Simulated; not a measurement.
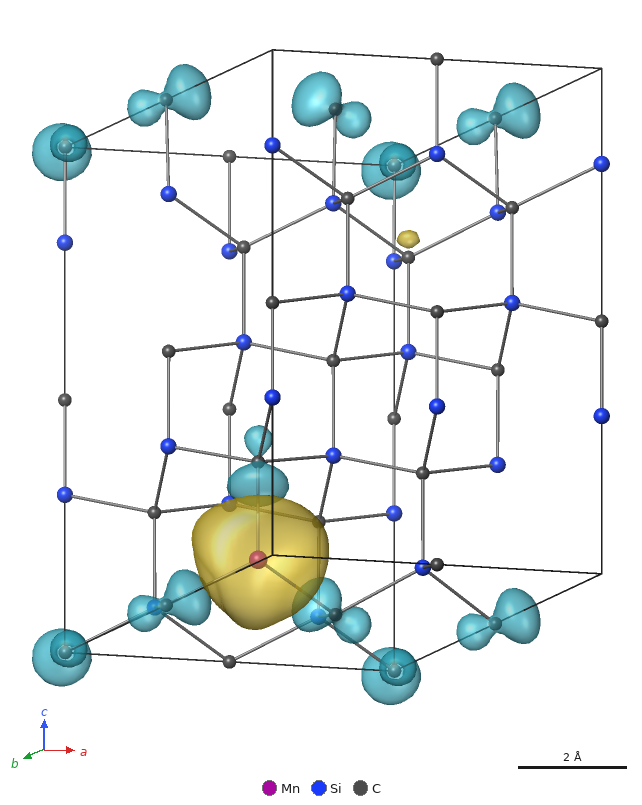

The picture shows: MnSi15C16 (cell with a defect). Isosurfaces of the spin density at +0.03 (yellow) and −0.03 e/Å³ (cyan), seen at an oblique angle. Sticks mark near contacts.

Spin-polarised.

All numbers below come from DFT PBE, scalar-relativistic, plane waves, PAW.

In a PAW calculation such maps are meaningful between the atoms, not at the nuclei.

```
Mn Si C
1.0
     6.18824    0.00000    0.00000
    -3.09412   -5.35917    0.00000
     0.00000    0.00000  -10.12934
Mn Si C
1 15 16
Direct
  0.16667 0.33333 0.06132
  0.66563 0.33125 0.06356
  0.16875 0.83437 0.06356
  0.66563 0.83437 0.06356
  0.83318 0.16659 0.56191
  0.33341 0.16659 0.56191
  0.83333 0.66667 0.56110
  0.33341 0.66682 0.56191
  0.99950 0.50050 0.31190
  0.50100 0.50050 0.31190
  0.99950 0.99900 0.31190
  0.50000 0.00000 0.31273
  0.99996 0.50004 0.81101
  0.50009 0.50004 0.81101
  0.99996 0.99991 0.81101
  0.50000 0.00000 0.81231
  0.16667 0.33333 0.25481
  0.66657 0.33315 0.25094
  0.16685 0.83343 0.25094
  0.66657 0.83343 0.25094
  0.83292 0.16646 0.75017
  0.33354 0.16646 0.75017
  0.83333 0.66667 0.74819
  0.33354 0.66708 0.75017
  0.00000 0.00001 0.49963
  0.50000 0.00000 0.49977
  0.00000 0.50000 0.49963
  0.49999 0.50000 0.49963
  0.99519 0.99037 0.99819
  0.50000 0.00000 0.99987
  0.99519 0.50481 0.99819
  0.50963 0.50481 0.99819
```

Describe the spin distribution.

Answer. The spin density sits on Mn: +2.4 μB in one cell of 32 atoms, with smaller moments on other sites: C (up to −0.05 μB): a single local moment. The cell of the calculation (32 atoms) carries 3.0 μB of net spin moment.

The PBE relaxation behind this (32 atoms in its input) took 9.1 s on 4 threads of Intel Xeon 6975P-C (Granite Rapids), with a peak memory of 1.2 GiB. The command was `dft run input.yaml --threads 4 --pin off --max-ram 10240MiB --backend cpu --events-out ev --progress --plain --runs-dir out`. The host was shared, and the program was a development build.
